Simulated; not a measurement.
Structure data:

```yaml
crystal:
  lattice:
    - [4.62777, 0.00000, 0.00000]
    - [-2.31389, 4.00777, 0.00000]
    - [0.00000, 0.00000, 7.77006]
  atoms:
    - { symbol: Ba, position: [0.00000, 0.00000, 0.00000] }
    - { symbol: Mg, position: [0.66667, 0.33333, 0.37726] }
    - { symbol: Mg, position: [0.33333, 0.66667, 0.62274] }
    - { symbol: As, position: [0.66667, 0.33333, 0.72476] }
    - { symbol: As, position: [0.33333, 0.66667, 0.27524] }
```

> Say what kind of structure these coordinates give.

The solid is BaMg2As2. Space group: P-3m1 (No. 164). Lattice: primitive hexagonal. It belongs to the family called CaAl₂Si₂ type. Content of the cell: 1 Ba, 2 Mg, 2 As (Z = 1). The neighbours of Ba are six As in a distorted octahedral arrangement at 3.42 Å. Each Mg atom is coordinated by four As in a tetrahedral arrangement at 2.70 to 2.79 Å. Each As atom has four Mg and three Ba (2.70 to 2.79 Å to Mg, 3.42 Å to Ba) around it. With all bonds counted the structure is a three-dimensional framework. Leaving out the bonds to Ba, what remains is MgAs layers parallel to (001).

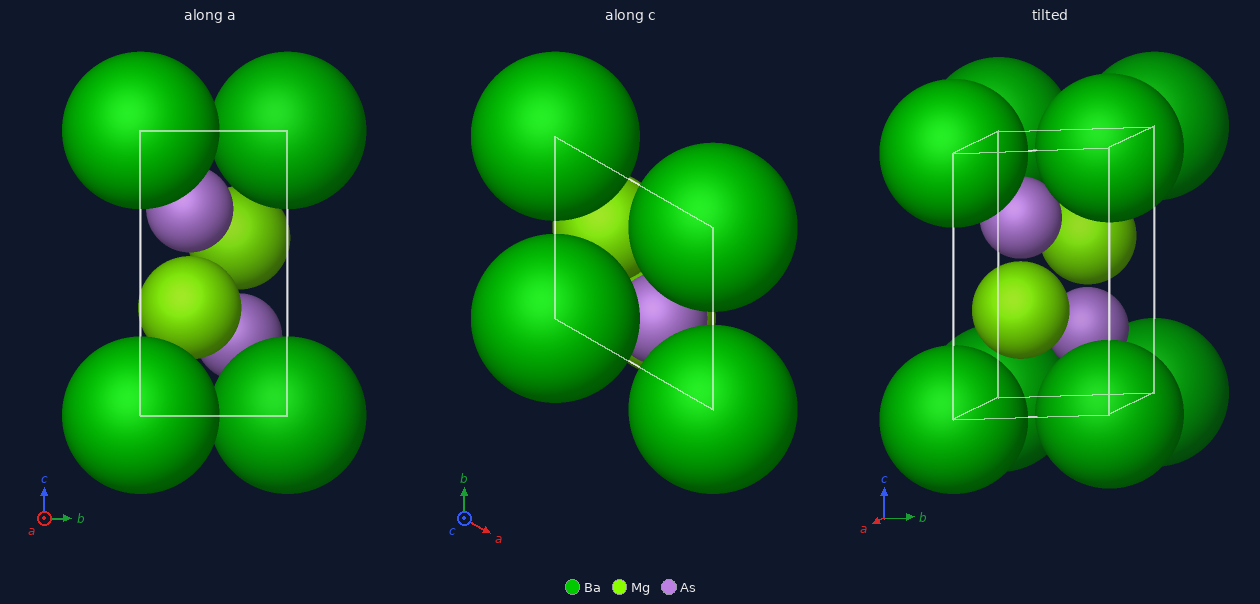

An orthographic space-filling view of the structure, along the a axis, along the c axis and slightly off an axis. One conventional unit cell is outlined, and atoms on its boundary appear in each equivalent place.

Starting structure: a structure listed in the Materials Project. The cell was then strained or its atoms displaced on purpose. The program was used for an electronic-structure calculation on it.

At this level of theory the cell isn't at rest (stretched, at -5 GPa), so its distances can differ from those at equilibrium, the more so the softer the solid.

Timing: the LDA single point behind this (5 atoms in its input) took 15 s (wall time) on one thread (processor not recorded). The program was a development build.
